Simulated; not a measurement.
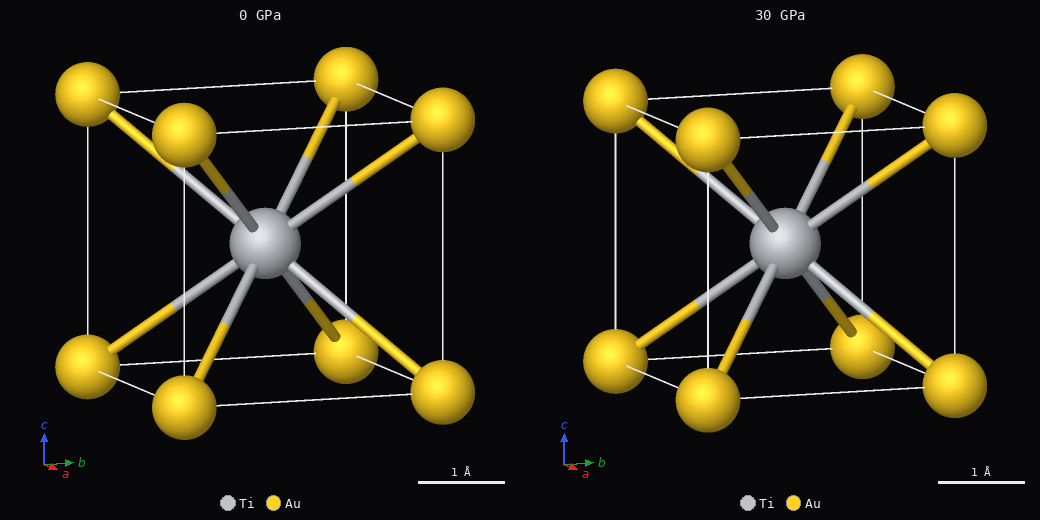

TiAu, caesium chloride (CsCl, B2) type, space group Pm-3m (No. 221), relaxed (cell and atoms) under a series of hydrostatic pressures; the conventional cell is drawn at the lowest and the highest, to one scale (sticks follow a distance rule). The start was a structure as deposited in the Crystallography Open Database. Other forms of this composition are known.

Alike in all runs: unnamed code; functional PBEsol; potentials built-in PAW; cutoff 420 eV; k mesh 8 × 8 × 8 on the run's cell of 2 atoms; occupations fermi-dirac, width 0.05 eV; no spin polarisation; no spin-orbit coupling.

| pressure (GPa) | volume (Å³/atom) | a (Å) |
| --- | --- | --- |
| 0.0 | 16.655 | 3.218 |
| 2.0 | 16.452 | 3.204 |
| 5.0 | 16.173 | 3.186 |
| 10.0 | ? | ? |
| 20.0 | 15.079 | 3.113 |
| 30.0 | 14.524 | 3.074 |

Fit a third-order Birch-Murnaghan equation to the rows given and use it to fill in the volume that is left out.

Answer. The fit gives V0 = 16.65 Å³/atom, B0 = 160 GPa and B0′ = 4.6, which puts the volume at 10.0 GPa at 15.76 Å³/atom. The run gave volume 15.764 Å³/atom; a 3.159 Å.

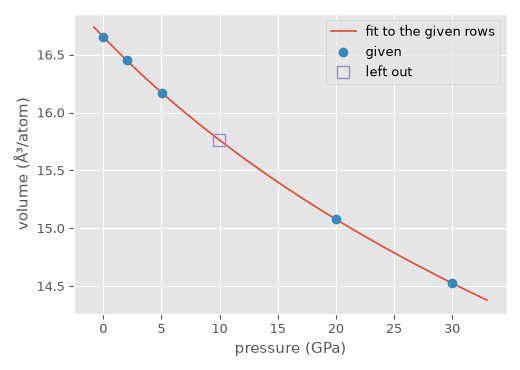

Volume against pressure, with the fit. The structure was kept in its own symmetry, so a change to another phase within this range wouldn't be seen.

Caveat: the plane-wave basis is chosen anew once the cell has moved, so the energies of steps on either side of that aren't comparable; spin-orbit coupling is left out, which matters for Au, if less for volumes and forces than for levels.

Run times: 6 timed runs behind this (PBEsol cell relaxation; inputs of 2 atoms) needed 3.3 to 4.1 s of wall time each (median 3.8 s), on 2 threads of Intel Xeon Platinum 8488C (Sapphire Rapids). Launch command: `dft run input.yaml --threads 2 --pin off --max-ram 5632MiB --backend cpu --events-out ev --progress --plain --runs-dir out`. The hosts were shared, so the times are rough. The program was a development build.
